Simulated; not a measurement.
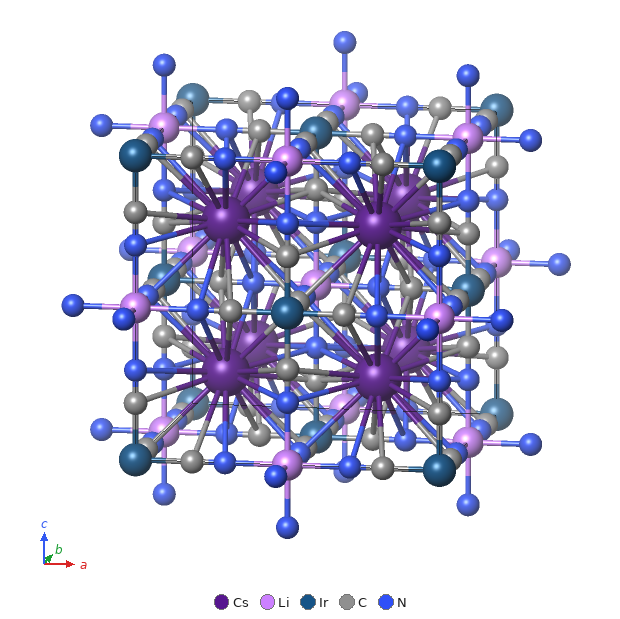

Crystal structure, ball-and-stick style, seen slightly off an axis. The conventional unit cell is outlined; an atom on or near a face, edge or corner is repeated at each equivalent position. A few atoms beyond the faces are included.

Cell parameters: a = 10.86 Å, b = 10.86 Å, c = 10.86 Å, α = 90.00°, β = 90.00°, γ = 90.00°.

Bonding distances used: C–Cs up to 4.16 Å, C–Ir up to 2.55 Å, C–N up to 1.71 Å, Cs–N up to 4.09 Å, Li–N up to 2.59 Å (cut-off distances).

The composition is Cs₂LiIrC₆N₆.

What lattice type does the structure have?

Face-centred cubic.

What lies around Cs?

Each Cs has twelve C and twelve N (about 3.9 Å to C, 3.9 Å to N).

Describe the connectivity.

With all bonds counted the structure is a three-dimensional framework. Leaving out the bonds to Cs and Li, what remains is separate IrC6N6 groups.

The structure was taken from a structure listed in the Materials Project. Earlier steps of the study may have refined or changed the cell and positions. A calculation with the program used it as input.

At this level of theory the cell isn't at rest (force components up to 1.3 eV/Å), so its distances can differ from those at equilibrium, the more so the softer the solid.

Run time: the run behind this (16 atoms in its input) took 59 s (wall time) on one thread of Arm Neoverse V1. The command was `dft run input.yaml --threads 1 --pin off --max-ram 2560MiB --backend cpu --events-out ev --progress --plain --runs-dir out`. The host was shared, and the program was a development build.
